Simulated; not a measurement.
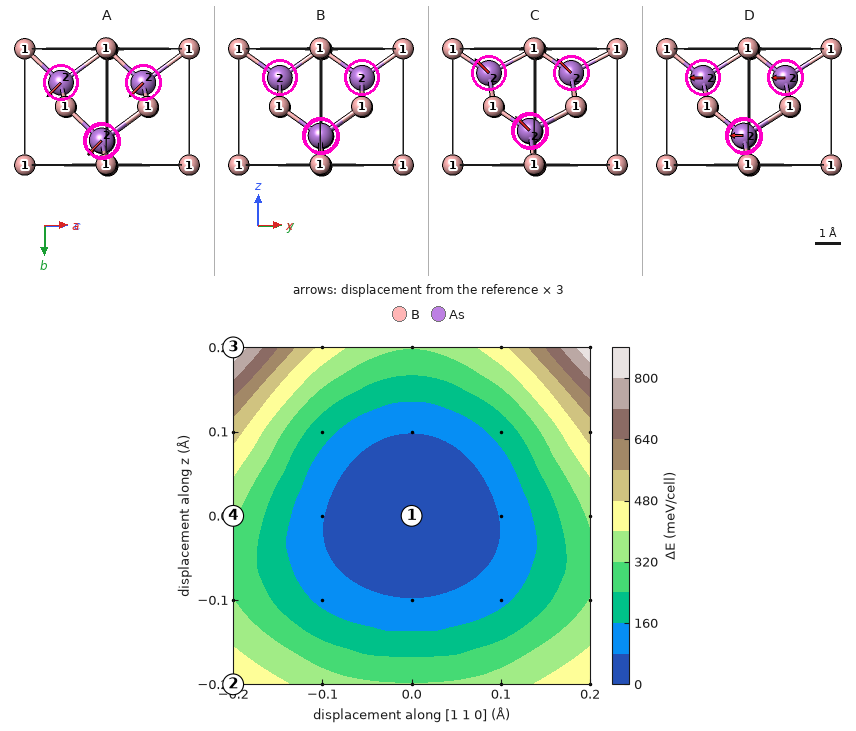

Energy scan for crystalline BAs (F-43m), in which As2 (one in each cell of 2 atoms) is moved over the plane of the Cartesian directions [1 1 0] and z, all else fixed. The map is interpolated between the computed points (dots). The frames are shuffled; each belongs to one numbered point. Style: ball-and-stick. Shown: the conventional cell (4 times the calculation's cell), nearly along the normal of the scanned plane. The ringed atoms are those of the scanned coordinates. Red arrows: displacements from the reference. Lengths and directions refer to the drawn axes.

Computed with an electronic-structure code, DFT PBE, scalar-relativistic, plane waves, PAW. Set-up: plane-wave cutoff 420 eV; k-point mesh 10 × 10 × 10; occupations gaussian; smearing width 0.05 eV; no spin polarisation. Energies (free energies at the smearing named) are counted from the cell as listed in its source, which wasn't relaxed.

Which frame belongs to which numbered point?

Point 1 is frame B, at (0.00, 0.00) and 0 meV/cell; 2 is frame A, at (−0.20, −0.20) and 472 meV/cell; 3 is frame C, at (−0.20, 0.20) and 861 meV/cell; 4 is frame D, at (−0.20, 0.00) and 331 meV/cell. In pairs of (displacement along [1 1 0] (Å); displacement along z (Å)): the lowest computed point lies at (0.00, 0.00) (0 meV/cell), the highest at (−0.20, 0.20), (0.20, 0.20) (861 meV/cell).  Over the ranges scanned the energy rises by about as much along both axes. The band gap on the mesh, 1.18 eV in the reference, closes at 9 of the 13 computed points.

Time and hardware: 13 of the runs behind this (PBE single point; inputs of 2 atoms) needed 3.2 to 18 s of wall time each (median 13 s), on one thread of AMD EPYC (Zen 3). Launch command: `dft run input.yaml --threads 1 --pin off --max-ram 2560MiB --backend cpu --events-out ev --progress --plain --runs-dir out`. The hosts were shared, so the times are rough. The program was a development build.
